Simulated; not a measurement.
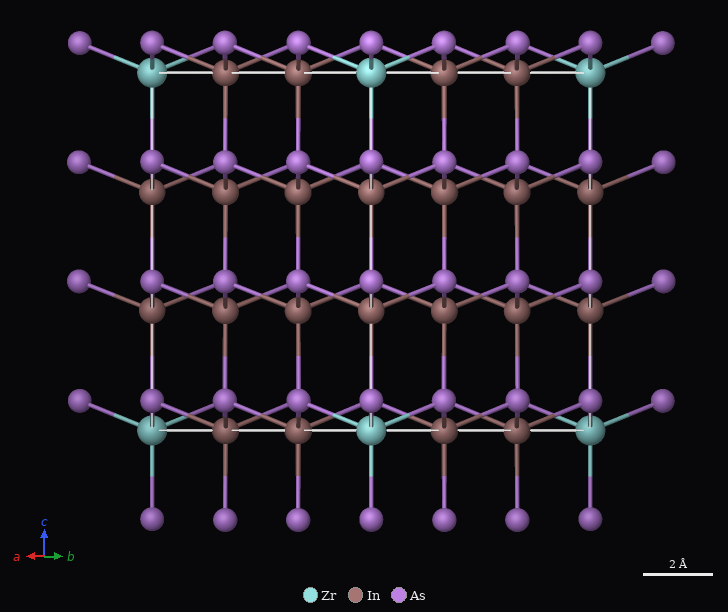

Crystal structure, ball-and-stick style, seen along [110]. One simulation cell is framed, with atoms on its boundary repeated. Some neighbours outside the box are added.

The box has a = 12.80 Å, b = 12.80 Å, c = 12.80 Å, α = 60.00°, β = 60.00°, γ = 60.00°.

Sticks mark As–In up to 3.29 Å, As–Zr up to 3.27 Å (cut-off distances).

The composition is ZrIn26As27.

**Identify the Bravais lattice.**

Face-centred cubic.

**Describe the environment of the In atoms.**

Four As in a tetrahedral arrangement at about 2.6 Å.

**Describe the environment of the Zr atoms.**

Four As in a tetrahedral arrangement at about 2.6 Å.

**What is the topology of the bonding, in broad terms?**

The bonds build a three-dimensional framework.

The structure was taken from a structure as deposited in the Crystallography Open Database, repeated into a supercell with a point defect put in. The atoms were relaxed in a fixed cell with DFT, PBE, plane-wave PAW, scalar-relativistic.

At this level of theory the cell isn't at rest (compressed, at 4 GPa), so its distances can differ from those at equilibrium, the more so the softer the solid.

A run of the calculation behind this (54 atoms in its input) took 3.9 min (wall time) on 4 threads of Arm Neoverse V1, with a peak memory of 4.7 GiB. The command was `dft run input.yaml --threads 4 --pin off --max-ram 8192MiB --backend cpu --events-out ev --progress --plain --runs-dir out`. The host was shared, so the time is rough. The program was a development build.
